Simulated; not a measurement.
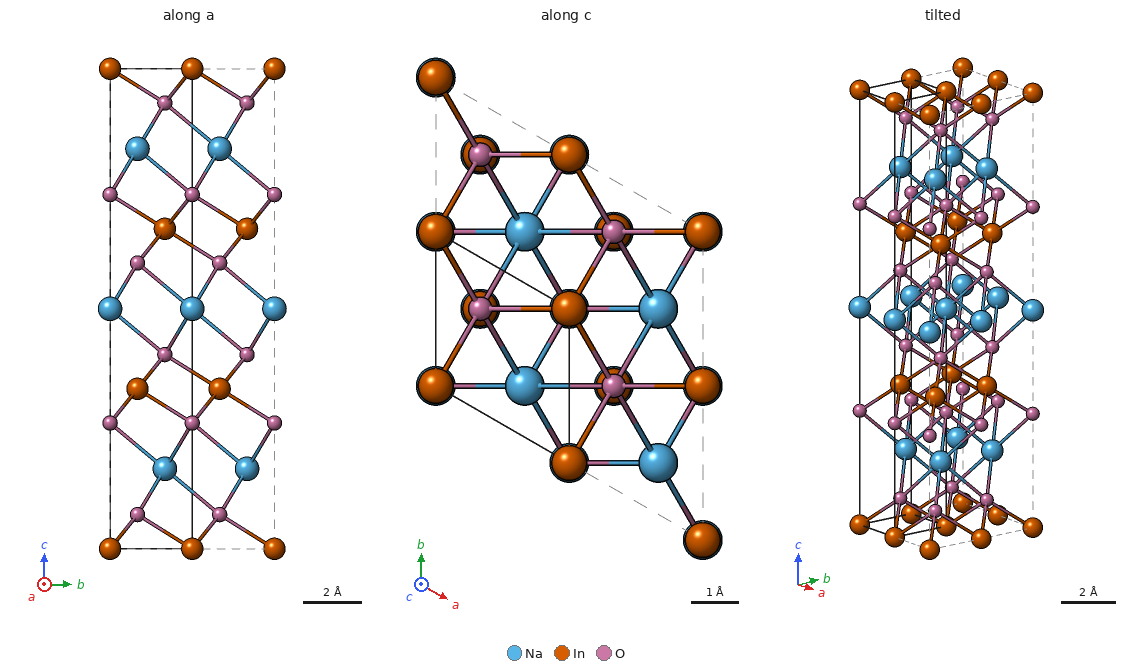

The crystal in a ball-and-stick representation, seen along the a axis, along the c axis and slightly off an axis. The picture spans 2×2×1 cells, one conventional unit cell being drawn with solid lines. Cell: a = 3.283 Å, b = 3.283 Å, c = 16.606 Å, α = 90.00°, β = 90.00°, γ = 120.00°.

- Its composition is NaInO2.
- The lattice is rhombohedral (trigonal R) and the space group R-3m (No. 166).
- Its structure type: α-NaFeO₂ type.
- With Z = 3, the cell contains 3 Na, 3 In, 6 O.
- Each Na atom is coordinated by six O in a distorted octahedral arrangement at about 2.5 Å. Each In atom has six O in a distorted octahedral arrangement at about 2.2 Å around it. O is coordinated by three Na and three In in a distorted octahedral arrangement (about 2.5 Å to Na, 2.2 Å to In).
- With all bonds counted the structure is a three-dimensional framework. Leaving out the bonds to Na, what remains is InO2 layers parallel to (001).

It derives from a structure listed in the Materials Project. The structure drawn was relaxed with DFT PBE, scalar-relativistic, plane waves, PAW.

Time and hardware: the PBE cell relaxation behind this (4 atoms in its input) took 14 s of wall time on 4 threads of Intel Xeon Platinum 8488C (Sapphire Rapids), with a peak memory of 0.58 GiB. The host was shared, and the program was a development build.
